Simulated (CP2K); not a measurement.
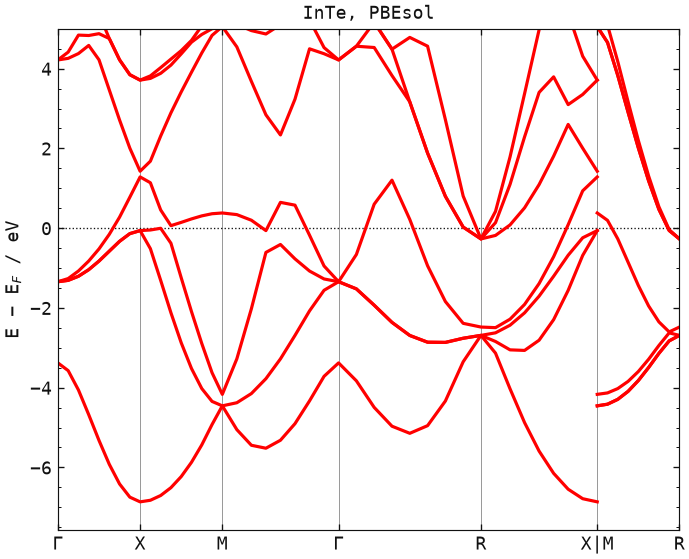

Band structure. Energies are counted from the Fermi level.

Which Bravais lattice do the labels of the path belong to?

Answer. A simple cubic lattice: the path Γ–X–M–Γ–R–X|M–R runs through the special points of its Brillouin zone.

System: CsCl-type InTe, space group Pm-3m (No. 221), 2 atoms in the cell.

Space group Pm-3m (No. 221). a = 3.882 Å, b = 3.882 Å, c = 3.882 Å, α = 90.00°, β = 90.00°, γ = 90.00°
```json
{"atom": "Te", "site": "1b", "symmetry": "m-3m", "x": "0.5000", "y": "0.5000", "z": "0.5000"}
{"atom": "In", "site": "1a", "symmetry": "m-3m", "x": "0.0000", "y": "0.0000", "z": "0.0000"}
```

Level of theory: PBEsol, POTENTIAL_UZH Te GTH-PBE-q6, In GTH-PBE-q13; TZVP-MOLOPT-PBE-GTH basis, no spin polarisation, no spin-orbit coupling, 7×7×7 k mesh, Fermi-Dirac smearing of 0.05 eV; code CP2K 2026.2.

Does this material conduct, going by its bands?

Answer. A metal: bands cross the Fermi level along this path.

Which levels at M lie nearest to the Fermi level?

Answer. At M the nearest levels lie 4.17 eV below and 0.38 eV above the Fermi level.

The potentials were made for another functional. The basis of atomic orbitals isn't converged, which shifts gaps and empty levels. Spin-orbit coupling is left out, which matters for Te and In. The usual form of InTe is tetragonal (TlSe-type). Bands are joined in order of energy, so crossings between the computed points show as kinks or gaps.

The PBEsol band structure behind this (2 atoms in its input) took 20 s of wall time on one thread of Arm Neoverse V2. The command was `OMP_NUM_THREADS=1 cp2k.psmp -i inte_bands.inp -o inte_bands.out`. The host was shared, so the time is rough.
